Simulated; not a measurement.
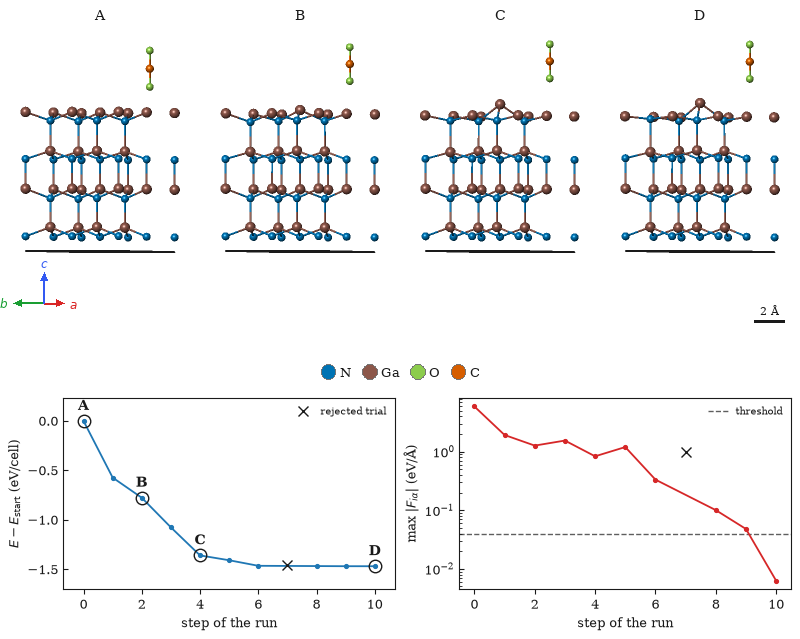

Frames of a constrained relaxation of a slab of composition Ga$_{16}$CN$_{16}$O$_{2}$ (cut from the P6_3mc phase), marked on the history of the run. Style: ball-and-stick. Shown: the cell of the calculation, outlined in the plane, without the vacuum (origin shifted), from a free direction.

Case: 1 CO2 a cell, donor, over a hollow N-Ga site. The slab is the (0 0 1) face of GaN with CO2 on it. 16 atoms are held fixed.

Theory: DFT PBE+D3(BJ), scalar-relativistic, plane waves, PAW.

Input
```yaml
crystal:
  lattice:
    - [6.3931260411, 0.0, 0.0]
    - [-3.1965630206, 5.5366095612, 0.0]
    - [0.0, 0.0, 28.9304792754]
  atoms:
    - { symbol: "N", position: [0.1666666667, 0.3333333333, 0.276524973] }
    - { symbol: "N", position: [0.1666666667, 0.8333333333, 0.276524973] }
    - { symbol: "N", position: [0.6666666667, 0.3333333333, 0.276524973] }
    - { symbol: "N", position: [0.6666666667, 0.8333333333, 0.276524973] }
    - { symbol: Ga, position: [0.3333333333, 0.1666666667, 0.2987376272] }
    - { symbol: Ga, position: [0.3333333333, 0.6666666667, 0.2987376272] }
    - { symbol: Ga, position: [0.8333333333, 0.1666666667, 0.2987376272] }
    - { symbol: Ga, position: [0.8333333333, 0.6666666667, 0.2987376272] }
    - { symbol: "N", position: [0.3333333333, 0.1666666667, 0.3665437207] }
    - { symbol: "N", position: [0.3333333333, 0.6666666667, 0.3665437207] }
    - { symbol: "N", position: [0.8333333333, 0.1666666667, 0.3665437207] }
    - { symbol: "N", position: [0.8333333333, 0.6666666667, 0.3665437207] }
    - { symbol: Ga, position: [0.1666666667, 0.3333333333, 0.3887563748] }
    - { symbol: Ga, position: [0.1666666667, 0.8333333333, 0.3887563748] }
    - { symbol: Ga, position: [0.6666666667, 0.3333333333, 0.3887563748] }
    - { symbol: Ga, position: [0.6666666667, 0.8333333333, 0.3887563748] }
    - { symbol: "N", position: [0.1666666667, 0.3333333333, 0.4588914719] }
    - { symbol: "N", position: [0.1666666667, 0.8333333333, 0.4588914719] }
    - { symbol: "N", position: [0.6666666667, 0.3333333333, 0.4588914719] }
    - { symbol: "N", position: [0.6666666667, 0.8333333333, 0.4588914719] }
    - { symbol: Ga, position: [0.3333333333, 0.1666666667, 0.4782275252] }
    - { symbol: Ga, position: [0.3333333333, 0.6666666667, 0.4782275252] }
    - { symbol: Ga, position: [0.8333333333, 0.1666666667, 0.4782275252] }
    - { symbol: Ga, position: [0.8333333333, 0.6666666667, 0.4782275252] }
    - { symbol: "N", position: [0.3333333333, 0.1666666667, 0.5495373733] }
    - { symbol: "N", position: [0.3333333333, 0.6666666667, 0.5495373733] }
    - { symbol: "N", position: [0.8333333333, 0.1666666667, 0.5495373733] }
    - { symbol: "N", position: [0.8333333333, 0.6666666667, 0.5495373733] }
    - { symbol: Ga, position: [0.1666666667, 0.3333333333, 0.569667689] }
    - { symbol: Ga, position: [0.1666666667, 0.8333333333, 0.569667689] }
    - { symbol: Ga, position: [0.6666666667, 0.3333333333, 0.569667689] }
    - { symbol: Ga, position: [0.6666666667, 0.8333333333, 0.569667689] }
    - { symbol: O, position: [0.0, 0.0, 0.7163987528] }
    - { symbol: C, position: [0.0, 0.0, 0.673623796] }
    - { symbol: O, position: [0.0, 0.0, 0.6308488393] }
basis:
  ecutwfc: 420
kpoints:
  mp_grid: { grid: [3, 3, 1] }
hamiltonian:
  xc: pbe
  dispersion: d3bj
scf:
  occupations: { method: gaussian, width: 0.05 }
output:
  forces: true
  eigenvalues: true
relax:
  adjacent_minimum: "off"
  f_tol: 0.04
  max_steps: 100
  constraints: [{ sites: [0, 1, 2, 3, 4, 5, 6, 7, 8, 9, 10, 11, 12, 13, 14, 15] }]
efield:
  axis: 3
  dipole_correction: true
  ramp_width: 0.04
```

Launched with:
```bash
dft run input.yaml --threads 4 --pin off --max-ram 10240MiB --backend cpu --events-out ev --progress --plain --runs-dir out
```

### Describe the path.

Over 9 accepted moves (10 points after the start) the energy falls by 1.468 eV per cell of the calculation. Largest force component left free by the constraints: 5.9 eV/Å at the start, 0.0063 eV/Å at the end. The line search rejected the trial step at point 7 of the run, counted from 0. The largest move is that of Ga31, 0.65 Å along the normal (+c). By element the largest moves are Ga 0.65 Å, O 0.54 Å, C 0.48 Å, N 0.11 Å. The cell doesn't change. Among the contacts that change: N25–Ga31 1.935 → 2.158 Å, Ga22–N26 2.063 → 2.257 Å, C34–O35 1.237 → 1.174 Å, N25–Ga29 1.935 → 1.874 Å. Bond angles that change, for instance: N25–Ga31–N27 111.4° → 91.8°, Ga23–N27–Ga31 107.5° → 124.4°, Ga22–N26–Ga29 107.5° → 95.3°. Cost: 5.8 min on 4 threads of Arm Neoverse V2, on a shared host, peak memory 2.6 GiB. From step 0 to 2: O35 moves most (0.39 Å), energy −0.776 eV per cell of the calculation. From step 2 to 4: Ga31 moves most (0.39 Å), energy −0.583 eV per cell of the calculation. From step 4 to 10: N26 moves most (0.12 Å), energy −0.109 eV per cell of the calculation.

Limits of the set-up: the periodic images lie only 6.4 Å apart, so the values are limited by the cell's size.
